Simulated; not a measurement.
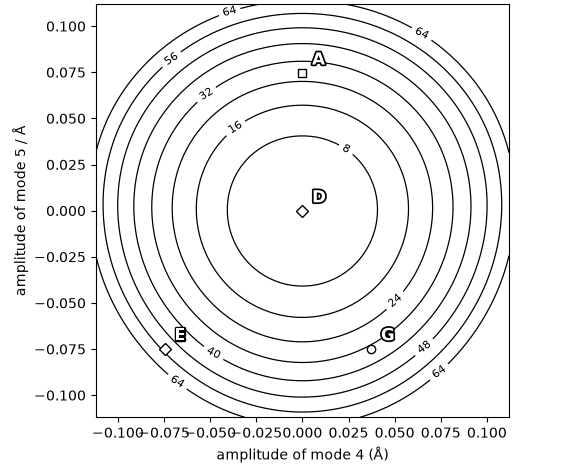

MgO (P6_3mc, No. 186; 4 atoms in the cell). The energy is mapped over two normal modes frozen in (zone-centre modes of the 4-atom cell of this scan). The first coordinate is: amplitude of mode 4 (186 cm⁻¹), largest displacement; the second: amplitude of mode 5 (186 cm⁻¹), largest displacement. Nothing is relaxed (the cell and all other modes fixed). The grid has 7 × 7 points; 28 points were computed and 21 follow by symmetry. Points are written as (first, second). All energies are given in meV per cell relative to the lowest grid point. Computed with DFT PBE, scalar-relativistic, plane waves, PAW. Settings: cutoff 520 eV, k-mesh 9×9×6 in the order of the run's cell vectors, gaussian smearing 0.05 eV, no spin polarisation.

In the figure: contour lines labelled in meV (none above 64), lettered points. Between grid points the surface is interpolated.

**What kind of point is each of A, D, E, G: minimum, saddle, maximum or slope?**

A: on a slope; D: minimum; E: on a slope; G: on a slope. (In these two coordinates alone; a stationary point may lie a little off the grid point.)

**Rank the lettered points by energy, lowest first.**

D (0 meV), A (27 meV), G (33 meV), E (54 meV).

PAW datasets: the set soft_1.

The run behind this (4 atoms in its input) took 15 min of wall time on one thread of Arm Neoverse N1. The command was `dft run input.yaml --threads 1 --pin off --max-ram 2048MiB --backend cpu --events-out ev --progress --plain --runs-dir out`. The host was shared with other jobs. The program was a development build.
